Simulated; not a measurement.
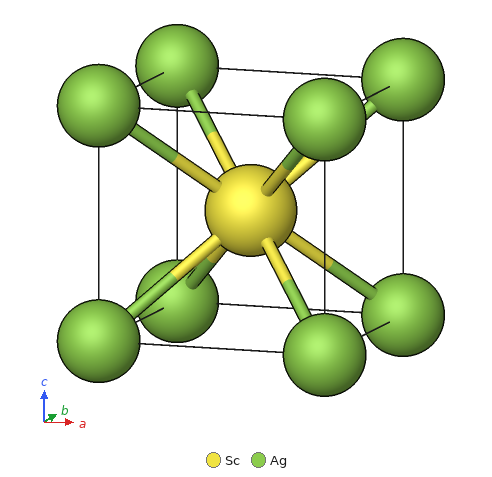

The figure gives a ball-and-stick picture of the atoms, viewed slightly off an axis. The edges of the conventional unit cell are marked.

Question: Formula?

Answer: ScAg. The cell holds 1 Sc, 1 Ag, counting shared atoms by their share.

Question: State the space group and its number.

Answer: Pm-3m (No. 221), with Sc on 1b and Ag on 1a.

Question: What is the name of this structure type?

Answer: Caesium chloride (CsCl, B2) type.

Question: To which atoms is each Sc bonded?

Answer: Each Sc has eight Ag in a cubic arrangement.

The model was built from a structure as deposited in the Crystallography Open Database. The cell was then strained or its atoms displaced on purpose. It was run through an electronic-structure code as a DFT input.

Timing: the PBE elastic-constant run behind this (2 atoms in its input) took 65 s (wall time) on one thread (processor not recorded). The program was a development build.
